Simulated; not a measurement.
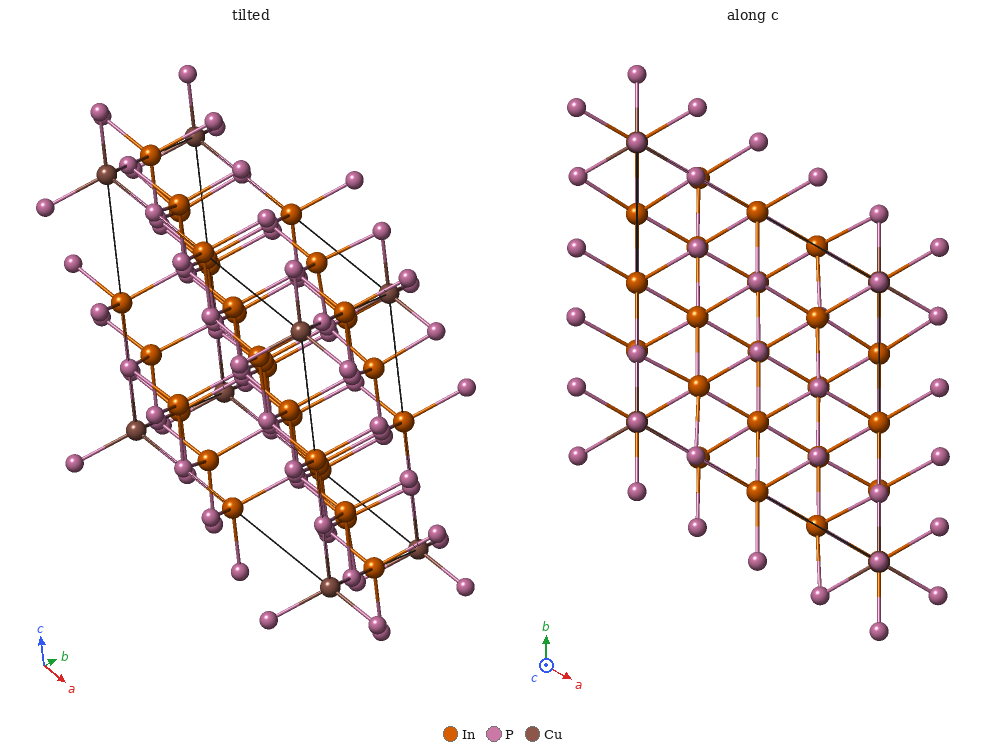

Structure drawing (ball-and-stick), viewed slightly off an axis and along the c axis. The simulation cell is drawn as a box. Some atoms of the next cells are drawn as well.

- This is In16CuP16.
- In the cell are 16 In, 1 Cu, 16 P, which makes 1 formula unit.
- Each In atom has four P in a tetrahedral arrangement around it. The neighbours of Cu are four P in a tetrahedral arrangement.
- The bonds build a three-dimensional framework.

The cell started as a structure listed in the Materials Project, repeated into a supercell with a point defect put in. The atoms were relaxed in a fixed cell with DFT PBE, scalar-relativistic, plane waves, PAW.

Run time: the PBE relaxation behind this took 18 min of wall time on 4 threads of Intel Xeon Platinum 8259CL (Skylake/Cascade Lake). Shared host; development build.
